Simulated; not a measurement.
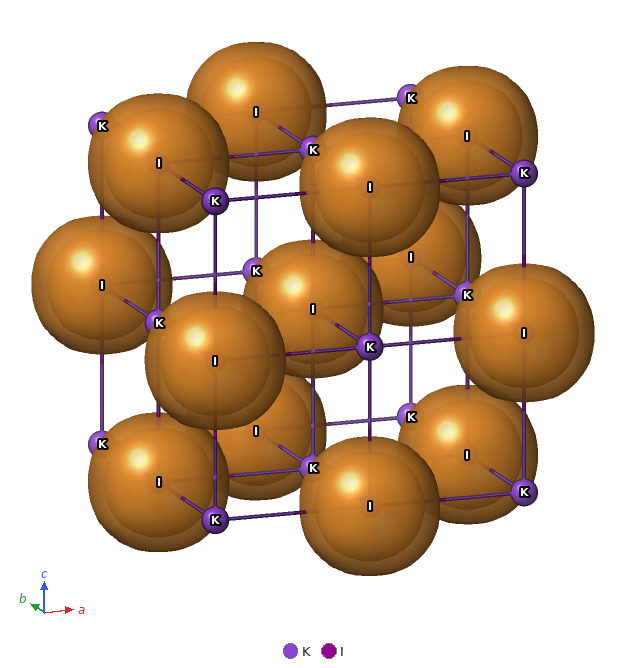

*KI. Isosurface of the electron localisation function at 0.75 (orange), seen slightly off an axis. Core shells and regions of very low density are left out. Sticks mark near contacts.*

Space group Fm-3m.

Computed with an electronic-structure code, DFT PBE, scalar-relativistic, plane waves, PAW.

Q: Identify the bonds, lone pairs and shells in this picture.

A: At this value the surface marks out four regions wrapped around I (the valence shell of each), counted in one cell of 8 atoms. Regions shared between cells count once.

Values along some short contacts:
K–I (3.53 Å): the ELF peaks at about 0.80 in the valence shell of I, 1.3 Å from its nucleus, and drops to about 0.05 between the two atoms; an ionic contact with no shared pair.

Q: Metal or insulator at this level of theory?

A: It is gapped, with a Kohn–Sham gap of 4.0 eV on the k-point mesh (the band edges may lie off the mesh, which would make the gap smaller).

The PBE single point behind this (2 atoms in its input) took 2.4 s of wall time on one thread (processor not recorded). Command: `dft run input.yaml --threads 1 --pin off --max-ram 2560MiB --backend cpu --events-out ev --progress --plain --runs-dir out`. The program was a development build.
